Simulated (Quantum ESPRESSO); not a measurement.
Single-point calculation of SiO2 (part 2 of 2)

SiO2 (Ama2, 12 atoms in the cell); Kohn-Sham DFT of a periodic cell, PBE, SSSP 1.3 efficiency PBE, no spin polarisation (Quantum ESPRESSO 7.5); cutoff 748.31 eV, 4×6×6 k-mesh, fermi-dirac of 0.05 eV. The structure derives from a Materials Project entry.

Geometry of the input (Å; fractional positions):
```
8.2771  0.0000  0.0000
0.0000  4.4043  2.4810
0.0000  -4.4043  2.4810
Si 0.0627  0.6598  0.3313
Si 0.5627  0.3313  0.6598
Si 0.4373  0.6598  0.3313
Si 0.9373  0.3313  0.6598
O  0.9567  0.9681  0.5347
O  0.5000  0.3966  0.3966
O  0.0433  0.5347  0.9681
O  0.7500  0.4264  0.7388
O  0.4567  0.5347  0.9681
O  0.2500  0.7388  0.4264
O  0.5433  0.9681  0.5347
O  0.0000  0.3966  0.3966
```

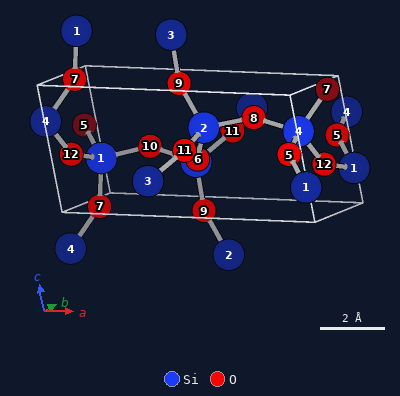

**Figure 1.** The input geometry (ball-and-stick view of the cell of the calculation, seen slightly off an axis; neighbours outside the cell are drawn fainter; atoms are numbered from 1 in the order of the input).

Output, continued:
```
   -18.2651 -17.8084 -17.3120 -16.7190 -16.4403 -16.4283 -16.3904 -16.3896
    -7.9761  -6.9391  -5.9120  -5.0416  -4.5732  -4.5596  -4.2696  -4.1303
    -2.2018  -1.8807  -1.6163  -1.5286  -1.4787  -1.1775  -0.9787  -0.8226
    -0.7920  -0.4399  -0.3632  -0.0246   0.0339   0.4286   0.5410   0.7322
     7.6516   9.7251   9.7828  10.1703  10.4832  10.6869  10.8242  10.9967
    11.4413  12.0538  12.0826

          k = 0.0000 0.3132 0.0000 (  8405 PWs)   bands (ev):

   -18.4032 -17.9597 -17.1441 -16.4992 -16.4318 -16.4193 -16.3832 -16.3790
    -8.3159  -7.2750  -5.5332  -4.7940  -4.7173  -4.6496  -4.4315  -4.2126
    -2.1786  -1.8374  -1.5664  -1.3441  -1.2298  -1.1810  -1.0462  -0.8306
    -0.8300  -0.5430  -0.1296   0.0002   0.0689   0.5003   0.6412   0.8053
     7.0058   9.2560   9.6367  10.0190  10.2329  10.8471  10.9732  11.3682
    11.5025  12.0633  12.1538

          k = 0.0000 0.0000 1.1121 (  8419 PWs)   bands (ev):

   -17.8112 -17.8107 -17.3160 -17.2910 -16.4477 -16.4264 -16.4130 -16.4069
    -6.9896  -6.9284  -5.9680  -5.9207  -4.3865  -4.3421  -4.2042  -3.9999
    -2.2911  -2.0188  -1.9831  -1.8311  -1.3838  -0.8645  -0.8043  -0.7629
    -0.6405  -0.5279  -0.4626  -0.2256   0.1407   0.1824   0.2074   0.6448
     9.5741   9.6871   9.9006  10.1650  10.4207  10.4407  10.7658  10.8437
    11.0805  12.1641  12.3267

          k = 0.0000 0.7830-0.2780 (  8400 PWs)   bands (ev):

   -18.0412 -17.5674 -17.5538 -17.0384 -16.4511 -16.4332 -16.4016 -16.4011
    -7.4782  -6.4105  -6.3901  -5.4154  -4.4754  -4.3625  -4.1948  -4.0951
    -2.1822  -1.9968  -1.8591  -1.6790  -1.4822  -1.0314  -0.9989  -0.7990
    -0.7164  -0.6524  -0.3216  -0.2824   0.0394   0.3271   0.3600   0.7100
     8.6810   9.8613   9.9793  10.2130  10.3947  10.5313  10.7351  10.9923
    11.0385  12.2656  12.3202

          k = 0.0000 0.6264-0.0000 (  8378 PWs)   bands (ev):

   -18.2053 -17.7391 -17.3804 -16.8139 -16.4500 -16.4283 -16.3936 -16.3924
    -7.8393  -6.7779  -6.0071  -5.0651  -4.6013  -4.4682  -4.2874  -4.1142
    -2.2012  -1.7576  -1.6561  -1.6070  -1.4519  -1.2185  -1.2080  -0.8121
    -0.7707  -0.5108  -0.2475  -0.2178  -0.0322   0.4189   0.4631   0.7707
     7.9244   9.8214   9.8312  10.1030  10.4345  10.6008  10.9414  11.0102
    11.2077  12.1955  12.4428

          k = 0.0000 0.0000-1.6681 (  8384 PWs)   bands (ev):

   -18.0383 -17.5703 -17.5443 -17.0540 -16.4554 -16.4329 -16.4000 -16.3969
    -7.4943  -6.4143  -6.3400  -5.3313  -4.5242  -4.3376  -4.2061  -4.1128
    -2.1698  -1.9056  -1.7798  -1.5886  -1.4766  -1.3946  -1.0473  -0.7970
    -0.7533  -0.6795  -0.4632  -0.1185   0.0846   0.1647   0.4521   0.7623
     8.9284   9.3050   9.9708  10.1995  10.3705  10.4485  11.0054  11.0785
    11.1709  12.3944  12.5530

          k = 0.2500 0.0000 0.0000 (  8409 PWs)   bands (ev):

   -18.4307 -18.1330 -16.9330 -16.4821 -16.4116 -16.3883 -16.3784 -16.3713
    -8.3846  -7.6651  -5.2030  -4.8351  -4.7469  -4.5987  -4.5092  -4.3722
    -1.9781  -1.8728  -1.5428  -1.3821  -1.1947  -1.0470  -0.9004  -0.8831
    -0.8367  -0.7971   0.0440   0.1030   0.2388   0.4987   0.7261   0.7965
     6.8748   8.3139   9.9117   9.9851  10.3553  10.7088  11.1060  11.3744
    11.6386  11.8783  12.3491

          k = 0.2500-0.1566 0.2780 (  8410 PWs)   bands (ev):

   -18.3574 -18.0583 -17.0239 -16.5863 -16.4198 -16.4137 -16.3798 -16.3774
    -8.2005  -7.4940  -5.4266  -4.9722  -4.6681  -4.5558  -4.4000  -4.2686
    -2.0389  -1.8831  -1.5878  -1.4131  -1.2315  -1.1897  -0.9546  -0.8812
    -0.8190  -0.6981  -0.0830   0.0965   0.2282   0.4927   0.6504   0.7526
     7.2340   8.5943  10.0000  10.1021  10.4456  10.6018  11.0328  11.2535
    11.5961  12.1060  12.2313

          k = 0.2500-0.3132 0.5560 (  8411 PWs)   bands (ev):

   -18.1642 -17.8696 -17.2494 -16.8687 -16.4322 -16.4232 -16.3938 -16.3871
    -7.7509  -7.1053  -5.8548  -5.2597  -4.5472  -4.4445  -4.2168  -4.1258
    -2.1462  -1.9182  -1.7385  -1.5852  -1.4492  -1.1732  -1.0490  -0.8644
    -0.7809  -0.5716  -0.1369   0.0463   0.1810   0.4301   0.4629   0.6647
     8.1193   9.2380  10.0785  10.1992  10.4561  10.7829  10.8999  11.2112
    11.3610  11.7443  12.2448

          k = 0.2500 0.4698-0.8340 (  8410 PWs)   bands (ev):

   -18.0057 -17.7532 -17.3821 -17.0767 -16.4375 -16.4215 -16.4029 -16.3919
    -7.4207  -6.9109  -6.0778  -5.4757  -4.4919  -4.3691  -4.1292  -4.0762
    -2.1936  -1.9806  -1.8636  -1.6669  -1.4932  -1.1628  -1.0988  -0.8523
    -0.7668  -0.4885  -0.0310  -0.0020   0.1079   0.2736   0.4094   0.6393
     9.0029   9.4266   9.7971  10.1005  10.4267  10.8713  11.1097  11.2501
    11.3493  11.7212  12.0106

          k = 0.2500 0.0000 0.5560 (  8419 PWs)   bands (ev):

   -18.2218 -17.9244 -17.1872 -16.7866 -16.4252 -16.4249 -16.3869 -16.3863
    -7.8791  -7.2132  -5.7613  -5.2095  -4.5945  -4.4667  -4.2459  -4.1407
    -2.0693  -2.0313  -1.7062  -1.5398  -1.3531  -1.0557  -0.9709  -0.9500
    -0.7153  -0.6572  -0.1525   0.0900   0.2510   0.4081   0.4665   0.6977
     7.8639   9.0369  10.1034  10.1922  10.5629  10.6908  10.9252  11.3068
    11.4749  11.7098  12.1849

          k = 0.2500-0.1566 0.8340 (  8420 PWs)   bands (ev):

   -18.0074 -17.7539 -17.3802 -17.0708 -16.4365 -16.4231 -16.4039 -16.3964
    -7.4046  -6.8962  -6.0782  -5.5298  -4.4790  -4.3722  -4.1728  -4.0460
    -2.2031  -2.0140  -1.8644  -1.7773  -1.3087  -1.1052  -1.0335  -0.8718
    -0.7027  -0.5314  -0.0352  -0.0049   0.1115   0.2414   0.3222   0.6250
     8.8191   9.6074   9.9012  10.2048  10.3807  10.8083  11.0986  11.2320
    11.3328  11.7130  11.9415

          k = 0.2500 0.6264-0.5560 (  8418 PWs)   bands (ev):

   -18.0068 -17.7513 -17.3773 -17.0744 -16.4381 -16.4259 -16.4069 -16.3967
    -7.4053  -6.8758  -6.0478  -5.5012  -4.4464  -4.3782  -4.1561  -4.1122
    -2.1324  -2.0448  -1.8524  -1.7322  -1.4224  -1.1582  -1.0435  -0.8214
    -0.7489  -0.5407  -0.1550  -0.0437   0.1004   0.3166   0.3948   0.5954
     8.8079   9.6606   9.9140  10.1329  10.4681  10.7945  10.9068  11.0111
    11.2486  11.7940  12.0219

          k = 0.2500 0.4698-0.2780 (  8407 PWs)   bands (ev):

   -18.2209 -17.9210 -17.1819 -16.7872 -16.4314 -16.4250 -16.3967 -16.3899
    -7.8694  -7.1792  -5.6958  -5.1205  -4.5627  -4.4876  -4.3165  -4.1820
    -2.1022  -1.8158  -1.6717  -1.5463  -1.4570  -1.2211  -1.0064  -0.8977
    -0.8334  -0.6259  -0.1612  -0.0040   0.1340   0.4207   0.5518   0.6764
     7.8380   9.0458  10.0443  10.2863  10.4488  10.7142  10.9573  11.1979
    11.3683  11.8791  12.0883

          k = 0.2500 0.3132 0.0000 (  8390 PWs)   bands (ev):

   -18.3571 -18.0571 -17.0203 -16.5831 -16.4197 -16.4134 -16.3885 -16.3829
    -8.1944  -7.4778  -5.3788  -4.8649  -4.7314  -4.5527  -4.4769  -4.2662
    -2.0602  -1.7759  -1.5720  -1.4197  -1.2994  -1.1381  -1.0151  -0.9504
    -0.8319  -0.6612  -0.0474   0.0710   0.1208   0.4715   0.6496   0.7608
     7.2250   8.5870   9.9529  10.1058  10.3910  10.7831  10.9938  11.5066
    11.5273  11.7645  12.2804

          k = 0.2500 0.0000 1.1121 (  8408 PWs)   bands (ev):

   -17.8073 -17.8070 -17.3199 -17.3024 -16.4427 -16.4208 -16.4189 -16.4027
    -7.0068  -6.9650  -5.9219  -5.8852  -4.3466  -4.3422  -4.2260  -4.0568
    -2.2247  -1.9616  -1.9316  -1.9093  -1.2983  -1.1161  -1.0135  -0.8127
    -0.5306  -0.4893  -0.3432  -0.2450   0.1534   0.2628   0.2794   0.5766
     9.6120   9.6947   9.9066  10.0406  10.3299  10.3574  10.9160  10.9739
    11.3319  11.9760  12.0411

          k = 0.2500 0.7830-0.2780 (  8403 PWs)   bands (ev):

   -18.0049 -17.7457 -17.3719 -17.0838 -16.4423 -16.4280 -16.4115 -16.3993
    -7.4033  -6.8300  -5.9743  -5.4638  -4.4304  -4.3527  -4.2290  -4.1505
    -2.1162  -1.9473  -1.8351  -1.7295  -1.4025  -1.2061  -0.9988  -0.9226
    -0.7583  -0.6470  -0.3113  -0.2048   0.1434   0.3419   0.3969   0.6451
     8.8032   9.6241   9.8909  10.1174  10.4505  10.6440  10.7820  11.0279
    11.3619  12.0856  12.1777

          k = 0.2500 0.6264-0.0000 (  8393 PWs)   bands (ev):

   -18.1623 -17.8634 -17.2430 -16.8740 -16.4394 -16.4246 -16.4010 -16.3957
    -7.7371  -7.0487  -5.7517  -5.1456  -4.5673  -4.4224  -4.3339  -4.1662
    -2.1122  -1.7265  -1.6612  -1.6156  -1.4262  -1.3480  -1.0422  -0.9504
    -0.8938  -0.6056  -0.2649  -0.0557   0.0571   0.3987   0.5020   0.7138
     8.0935   9.2016   9.9963  10.1878  10.4096  10.7163  11.0806  11.1587
    11.3794  11.8693  12.3715

          k = 0.2500 0.0000-1.6681 (  8412 PWs)   bands (ev):

   -18.0018 -17.7420 -17.3712 -17.0958 -16.4442 -16.4287 -16.4077 -16.4003
    -7.4156  -6.8213  -5.9352  -5.3886  -4.4766  -4.3225  -4.2525  -4.1605
    -2.1091  -1.9216  -1.7082  -1.5820  -1.4502  -1.3986  -1.0565  -1.0232
    -0.8466  -0.6452  -0.4133  -0.1332   0.1833   0.2380   0.4684   0.6986
     9.0298   9.3437   9.8306   9.8588  10.4161  10.6639  11.0882  11.2212
    11.2974  12.1602  12.5476

          k =-0.5000 0.0000 0.0000 (  8416 PWs)   bands (ev):

   -18.3012 -18.3012 -16.6880 -16.6880 -16.4001 -16.4001 -16.3766 -16.3766
    -8.0526  -8.0526  -4.9848  -4.9848  -4.6478  -4.6478  -4.4801  -4.4801
    -1.7919  -1.7919  -1.4478  -1.4478  -1.3058  -1.3058  -0.8839  -0.8839
    -0.8198  -0.8198   0.0926   0.0926   0.4071   0.4071   0.7362   0.7362
     7.4948   7.4948  10.0168  10.0168  10.6356  10.6356  11.1982  11.1982
    11.7181  11.7183  12.3368

          k =-0.5000-0.1566 0.2780 (  8394 PWs)   bands (ev):

   -18.2294 -18.2287 -16.7879 -16.7867 -16.4133 -16.4101 -16.3817 -16.3812
    -7.8849  -7.8789  -5.1746  -5.1507  -4.5843  -4.5589  -4.4217  -4.3451
    -1.8492  -1.8179  -1.5698  -1.5188  -1.3310  -1.2806  -0.9298  -0.9199
    -0.8051  -0.7814   0.0439   0.0484   0.3772   0.4284   0.6685   0.6828
     7.8090   7.8151  10.0894  10.1547  10.5115  10.5694  11.1720  11.2203
    11.6455  11.9283  12.2672

          k =-0.5000-0.3132 0.5560 (  8406 PWs)   bands (ev):

   -18.0447 -18.0420 -17.0367 -17.0362 -16.4290 -16.4176 -16.3939 -16.3882
    -7.4941  -7.4716  -5.5286  -5.4756  -4.4740  -4.4053  -4.2729  -4.1941
    -2.0095  -1.8702  -1.7884  -1.6323  -1.4108  -1.1951  -1.1595  -0.9344
    -0.8099  -0.6514   0.0213   0.0417   0.2890   0.4319   0.4952   0.5683
     8.5604   8.6083  10.1120  10.1941  10.5524  10.5770  11.0552  11.2520
    11.4763  11.8104  12.2633

          k =-0.5000 0.4698-0.8340 (  8416 PWs)   bands (ev):

   -17.9075 -17.9024 -17.2089 -17.2073 -16.4346 -16.4183 -16.4007 -16.3911
    -7.2457  -7.2102  -5.7404  -5.6853  -4.4376  -4.2850  -4.2004  -4.1583
    -2.1304  -1.8960  -1.8738  -1.6515  -1.5416  -1.2265  -1.0957  -0.9630
    -0.8490  -0.5360   0.0298   0.0521   0.2220   0.3238   0.4741   0.5108
     9.2007   9.4672   9.5778   9.8607  10.4788  10.7912  11.1644  11.3001
    11.5211  11.6620  12.1451

          k =-0.5000 0.0000 0.5560 (  8408 PWs)   bands (ev):

   -18.0979 -18.0979 -16.9663 -16.9663 -16.4213 -16.4213 -16.3866 -16.3866
    -7.5951  -7.5951  -5.4336  -5.4336  -4.4972  -4.4972  -4.2348  -4.2348
    -1.9099  -1.9099  -1.7532  -1.7532  -1.2021  -1.2021  -1.0059  -1.0059
    -0.7356  -0.7356   0.0315   0.0315   0.3745   0.3745   0.5631   0.5631
     8.3531   8.3531  10.1924  10.1924  10.5361  10.5361  11.2704  11.2704
    11.6512  11.6513  12.2283

          k =-0.5000-0.1566 0.8340 (  8412 PWs)   bands (ev):

   -17.9076 -17.9051 -17.2046 -17.2038 -16.4321 -16.4238 -16.3997 -16.3948
    -7.2216  -7.2035  -5.7478  -5.7219  -4.4250  -4.3604  -4.1698  -4.1389
    -2.0798  -1.9855  -1.8911  -1.8055  -1.2804  -1.1542  -1.1135  -1.0047
    -0.7216  -0.5451   0.0064   0.0081   0.2355   0.2799   0.4523   0.4650
     9.1128   9.1769   9.9572  10.0877  10.4346  10.7020  11.3472  11.3706
    11.5167  11.6006  11.8507

          k =-0.5000 0.6264-0.5560 (  8416 PWs)   bands (ev):

   -17.9068 -17.9029 -17.2046 -17.2030 -16.4329 -16.4241 -16.4033 -16.3991
    -7.2160  -7.1903  -5.7279  -5.6827  -4.4058  -4.2852  -4.2281  -4.1987
    -2.0499  -1.9278  -1.9229  -1.7211  -1.4479  -1.1910  -1.1651  -0.8994
    -0.7913  -0.5595  -0.0809  -0.0262   0.2998   0.3128   0.4443   0.4544
     9.1248   9.2107   9.9474  10.0741  10.5010  10.6181  10.9967  11.1231
    11.5269  11.8020  11.9474

          k =-0.5000 0.4698-0.2780 (  8400 PWs)   bands (ev):

   -18.0969 -18.0952 -16.9624 -16.9621 -16.4222 -16.4198 -16.3987 -16.3975
    -7.5810  -7.5677  -5.3812  -5.3332  -4.4850  -4.4595  -4.3511  -4.2673
    -1.9109  -1.8377  -1.7033  -1.5770  -1.3960  -1.3185  -1.1023  -0.9189
    -0.8097  -0.7606  -0.0442   0.0010   0.3132   0.3453   0.5829   0.5856
     8.3349   8.3538  10.1278  10.2039  10.5627  10.6515  11.0559  11.2501
    11.5764  11.9211  11.9351

          k =-0.5000 0.3132 0.0000 (  8388 PWs)   bands (ev):

   -18.2283 -18.2283 -16.7833 -16.7833 -16.4088 -16.4088 -16.3918 -16.3918
    -7.8713  -7.8713  -5.0972  -5.0972  -4.6164  -4.6164  -4.3938  -4.3938
    -1.8253  -1.8253  -1.4537  -1.4537  -1.3733  -1.3733  -0.9505  -0.9505
    -0.8119  -0.8119   0.0395   0.0395   0.3427   0.3427   0.6853   0.6853
     7.8054   7.8054  10.0696  10.0696  10.6420  10.6420  11.2226  11.2226
    11.8694  11.8695  12.0904

          k =-0.5000 0.0000 1.1121 (  8412 PWs)   bands (ev):

   -17.8033 -17.8033 -17.3189 -17.3189 -16.4322 -16.4322 -16.4060 -16.4060
    -7.0111  -7.0111  -5.8641  -5.8641  -4.3249  -4.3249  -4.1807  -4.1807
    -2.0727  -2.0727  -1.8697  -1.8697  -1.2798  -1.2798  -1.0172  -1.0172
    -0.4793  -0.4793  -0.2691  -0.2691   0.3022   0.3022   0.3923   0.3923
     9.6789   9.6789   9.9170   9.9170  10.3028  10.3028  11.0650  11.0650
    11.7695  11.7696  11.8262

          k =-0.5000 0.7830-0.2780 (  8398 PWs)   bands (ev):

   -17.9020 -17.9006 -17.2049 -17.2041 -16.4280 -16.4270 -16.4113 -16.4090
    -7.1849  -7.1773  -5.6533  -5.6334  -4.3626  -4.3117  -4.2634  -4.2592
    -1.9958  -1.9726  -1.8043  -1.6975  -1.3951  -1.3208  -1.0812  -0.9456
    -0.8035  -0.7285  -0.2171  -0.1822   0.3001   0.3115   0.4867   0.5060
     9.1362   9.1564   9.9609   9.9801  10.5449  10.5588  11.0175  11.0500
    11.7245  11.8023  12.0370

          k =-0.5000 0.6264-0.0000 (  8372 PWs)   bands (ev):

   -18.0398 -18.0398 -17.0334 -17.0334 -16.4207 -16.4207 -16.4081 -16.4081
    -7.4500  -7.4500  -5.3892  -5.3892  -4.4665  -4.4665  -4.2867  -4.2867
    -1.9117  -1.9117  -1.5368  -1.5368  -1.4466  -1.4466  -1.0445  -1.0445
    -0.8403  -0.8403  -0.1124  -0.1124   0.2861   0.2861   0.5950   0.5950
     8.5570   8.5570  10.0674  10.0674  10.5958  10.5958  11.3002  11.3002
    11.6858  11.6858  12.2483

          k =-0.5000 0.0000-1.6681 (  8404 PWs)   bands (ev):

   -17.8977 -17.8977 -17.2096 -17.2096 -16.4221 -16.4221 -16.4161 -16.4161
    -7.1839  -7.1839  -5.5870  -5.5870  -4.3634  -4.3634  -4.2581  -4.2581
    -1.9957  -1.9957  -1.5324  -1.5324  -1.4876  -1.4876  -1.0946  -1.0946
    -0.8629  -0.8629  -0.2132  -0.2132   0.2910   0.2910   0.5510   0.5510
     9.2844   9.2844   9.6502   9.6502  10.5604  10.5604  11.3058  11.3058
    11.6957  11.6958  12.4616

     the Fermi energy is     5.0454 ev

!    total energy              =    -380.30890184 Ry
     estimated scf accuracy    <          7.8E-11 Ry
     smearing contrib. (-TS)   =      -0.00000000 Ry
     internal energy E=F+TS    =    -380.30890184 Ry

     The total energy is F=E-TS. E is the sum of the following terms:
     one-electron contribution =    -196.25789153 Ry
     hartree contribution      =     129.38639690 Ry
     xc contribution           =     -85.93722772 Ry
     ewald contribution        =    -151.53272062 Ry
     one-center paw contrib.   =     -75.96745887 Ry

     convergence has been achieved in  12 iterations

     Forces acting on atoms (cartesian axes, Ry/au):

     atom    1 type  1   force =     0.00023635    0.00025747    0.00008314
     atom    2 type  1   force =     0.00023635   -0.00025747    0.00008314
     atom    3 type  1   force =    -0.00023635    0.00025747    0.00008314
     atom    4 type  1   force =    -0.00023635   -0.00025747    0.00008314
     atom    5 type  2   force =    -0.00848939   -0.00752500    0.00059687
     atom    6 type  2   force =     0.00000000    0.00000000   -0.01177656
     atom    7 type  2   force =     0.00848939    0.00752500    0.00059687
     atom    8 type  2   force =     0.00000000    0.00103799    0.01041653
     atom    9 type  2   force =    -0.00848939    0.00752500    0.00059687
     atom   10 type  2   force =     0.00000000   -0.00103799    0.01041653
     atom   11 type  2   force =     0.00848939   -0.00752500    0.00059687
     atom   12 type  2   force =     0.00000000    0.00000000   -0.01177656

     Total force =     0.031832     Total SCF correction =     0.000004

     Computing stress (Cartesian axis) and pressure

          total   stress  (Ry/bohr**3)                   (kbar)     P=       48.41
   0.00032691   0.00000000  -0.00000000           48.09        0.00       -0.00
   0.00000000   0.00032137  -0.00000000            0.00       47.27       -0.00
  -0.00000000  -0.00000000   0.00033887           -0.00       -0.00       49.85

=------------------------------------------------------------------------------=
   JOB DONE.
=------------------------------------------------------------------------------=
```

Summary:

| quantity | value |
| --- | --- |
| outcome | converged |
| space group (tolerance 0.01 Å) | Ama2 (40) |
| electrons treated | 64 |
| free energy | −5174.3662 eV |
| Fermi energy | 5.045 eV |
| gap on the k-point mesh | 5.80 eV |
| pressure | 4.84 GPa |
| largest force (length of the vector) | 0.303 eV/Å |
| hardware | 2 threads of AMD EPYC (Zen 5), 32 GiB of memory available, shared host |
| wall time | 89 s (CPU time 3 min) |
| peak memory | 1.1 GiB |
